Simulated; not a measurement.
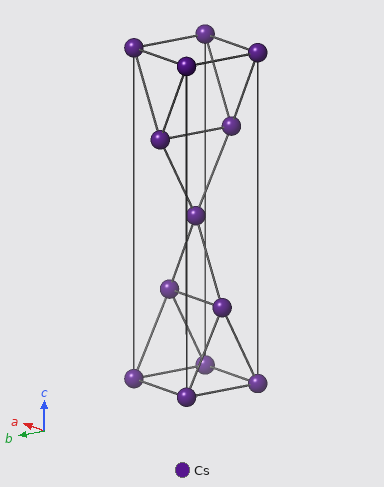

An orthographic ball-and-stick view of the structure, from a general direction. One conventional unit cell is framed, with atoms on its boundary repeated.

Caption:

- The element is caesium.
- It is body-centred tetragonal, space group I4_1/amd (No. 141).
- The cell holds four atoms.
- Cs is linked to eight Cs.
- The bonds build a three-dimensional framework.

The model was built from a structure listed in the Materials Project. The cell was then strained or its atoms displaced on purpose. It went into a calculation with the program.

Cost: the PBE single point behind this (2 atoms in its input) took 81 s of wall time on one thread (processor not recorded). The program was a development build.
